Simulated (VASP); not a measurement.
# A series of single points on TaS2

System: TaS2 (P-3m1, 3 atoms in the cell).
Method: Kohn-Sham DFT of a periodic cell, PBEsol, VASP PAW PBE potentials, recommended, no spin polarisation (VASP 6.6.1).

The 7 runs differ only in the geometry, by an even scaling of the cell at fixed fractional positions. The structure derives from an entry of the Crystallography Open Database.

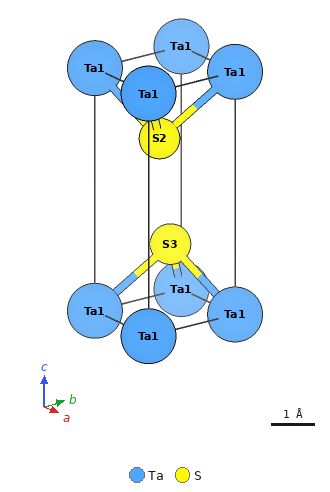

Figure 1. The structure of run 4 (ball-and-stick view of the cell of the calculation, seen slightly off an axis; atoms are numbered from 1 in the order of the input).

### INCAR of run 4
```
  PREC = Accurate
  ENCUT = 520
  EDIFF = 1E-7
  ISMEAR = -1
  SIGMA = 0.05
  LREAL = F
  LASPH = T
  NELM = 60
  ALGO = Normal
  ISIF = 2
  LWAVE = F
  LCHARG = F
  GGA = PS
  NBANDS = 18
```

### KPOINTS of run 4
```
Automatic mesh
0
Gamma
  9 9 5
```

### POSCAR of run 4
```
TaS2
1.0
    3.3500000000      0.0000000000      0.0000000000
   -1.6750000000      2.9011851027      0.0000000000
    0.0000000000      0.0000000000      5.8600000000
Ta S
1 2
Direct
    0.0000000000      0.0000000000      0.0000000000
    0.6666666667      0.3333333333      0.7500000000
    0.3333333333      0.6666666667      0.2500000000
```

Command:
```bash
cat potpaw_PBE.64/Ta_pv/POTCAR potpaw_PBE.64/S/POTCAR > POTCAR
mpirun -np 1 vasp_std > vasp.out
```

Run 5 differs from it as follows:
```diff
-    3.3500000000      0.0000000000      0.0000000000
-   -1.6750000000      2.9011851027      0.0000000000
-    0.0000000000      0.0000000000      5.8600000000
+    3.3721860770      0.0000000000      0.0000000000
+   -1.6860930385      2.9203988090      0.0000000000
+    0.0000000000      0.0000000000      5.8988090780
```

### Results, with one run withheld

```csv
run,volume per atom (Å³),"free energy per atom, from the lowest run given (meV)",pressure (GPa)
1,17.845,77.27,15.19
2,18.225,45.83,11.29
3,18.605,23.19,7.76
4,18.984,8.50,4.57
5,19.364,?,?
6,19.744,0.00,−0.91
7,20.123,4.88,−3.27
```

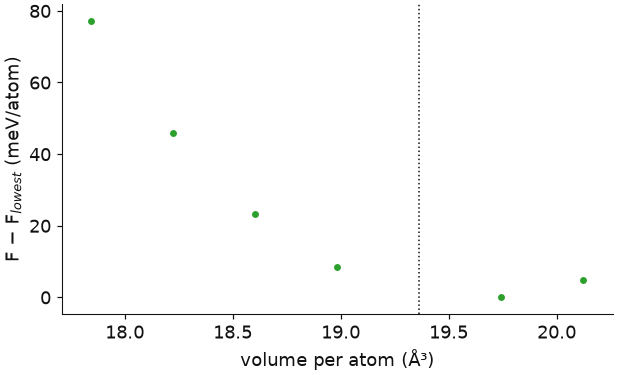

Figure 2. Free energy per atom of the runs given; the dotted line marks run 5.

Estimate the energy of run 5 from the others.

A cubic polynomial in V^(−2/3) (the Birch–Murnaghan form), fitted to the 6 runs given, misses them by at most 0.01 meV per atom. With x = V^(−2/3) − 0.14097 Å⁻², it reads F = 11.34 + 6737.7 x + 9.71e+05 x² + 2.8287e+05 x³ (meV per atom). At run 5 it gives 0.99 meV per atom, and the run itself gives 1.00. The slope of the fit gives a pressure −dF/dV of 1.75 GPa there, and the run prints 1.69 GPa. The two needn't agree exactly: the fit is approximate, and the printed stress carries an error of its own. The fit has its minimum at 19.614 Å³ per atom, where V d²F/dV² gives 133 GPa. Cell shape and fractional positions are held, so this is the stiffness under even scaling; the relaxed bulk modulus wasn't computed and can be far lower in a crystal of layers, chains or molecules like this one.

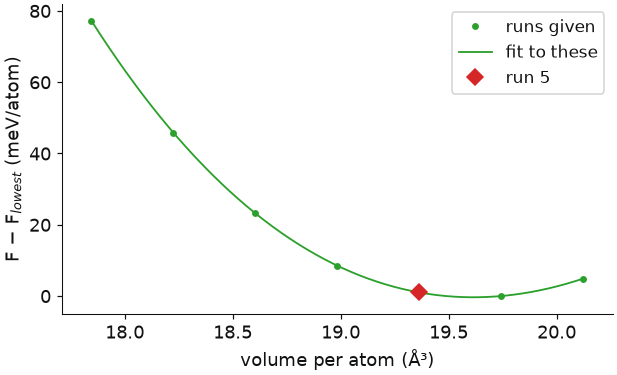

Figure 3. The fit and the withheld run.

### OSZICAR and lines of OUTCAR (run 5)
```
N       E                     dE             d eps       ncg     rms          rms(c)
DAV:   1     0.148380150356E+03    0.14838E+03   -0.11490E+04  1800   0.115E+03
DAV:   2    -0.194457450740E+02   -0.16783E+03   -0.16453E+03  2328   0.289E+02
DAV:   3    -0.259505491285E+02   -0.65048E+01   -0.64507E+01  2392   0.540E+01
DAV:   4    -0.260231056681E+02   -0.72557E-01   -0.72504E-01  2336   0.624E+00
DAV:   5    -0.260243101988E+02   -0.12045E-02   -0.12044E-02  2278   0.788E-01    0.202E+01
DAV:   6    -0.246617747361E+02    0.13625E+01   -0.51335E+00  2070   0.141E+01    0.102E+01
DAV:   7    -0.245483047424E+02    0.11347E+00   -0.61671E-01  1996   0.460E+00    0.425E+00
DAV:   8    -0.245353879927E+02    0.12917E-01   -0.12554E-01  2248   0.218E+00    0.103E+00
DAV:   9    -0.245326345921E+02    0.27534E-02   -0.68102E-03  2236   0.591E-01    0.462E-01
DAV:  10    -0.245323564643E+02    0.27813E-03   -0.27488E-03  2080   0.317E-01    0.895E-02
DAV:  11    -0.245323715642E+02   -0.15100E-04   -0.26917E-04  1910   0.952E-02    0.286E-02
DAV:  12    -0.245323823670E+02   -0.10803E-04   -0.20677E-05  2208   0.329E-02    0.134E-02
DAV:  13    -0.245323842692E+02   -0.19022E-05   -0.66420E-06  2150   0.168E-02    0.491E-03
DAV:  14    -0.245323843827E+02   -0.11348E-06   -0.76380E-07  2154   0.547E-03    0.187E-03
DAV:  15    -0.245323843736E+02    0.91288E-08   -0.10077E-07  1584   0.226E-03
   1 F= -.24532384E+02 E0= -.24524705E+02  d E =-.153585E-01
[... from OUTCAR:]
  free energy    TOTEN  =       -24.53238437 eV
  energy without entropy =      -24.51702585  energy(sigma->0) =      -24.52470511
 E-fermi :   5.3466     XC(G=0): -10.5994     alpha+bet :-11.1697
  free  energy   TOTEN  =       -24.5323843736 eV
  energy  without entropy=      -24.5170258547  energy(sigma->0) =      -24.52470511
```

Notes: Spin–orbit coupling is left out, which matters for Ta. The cell holds an odd number of electrons but the run has no spin polarisation.

Wall time of the runs with 3 atoms in the input: PBEsol single point, 42 s; PBEsol equation of state (6 runs), 27 to 50 s each. They ran on one MPI rank of Intel Xeon Platinum 8259CL (Skylake/Cascade Lake). This isn't a like-for-like benchmark. The hosts were shared, so the times are rough.
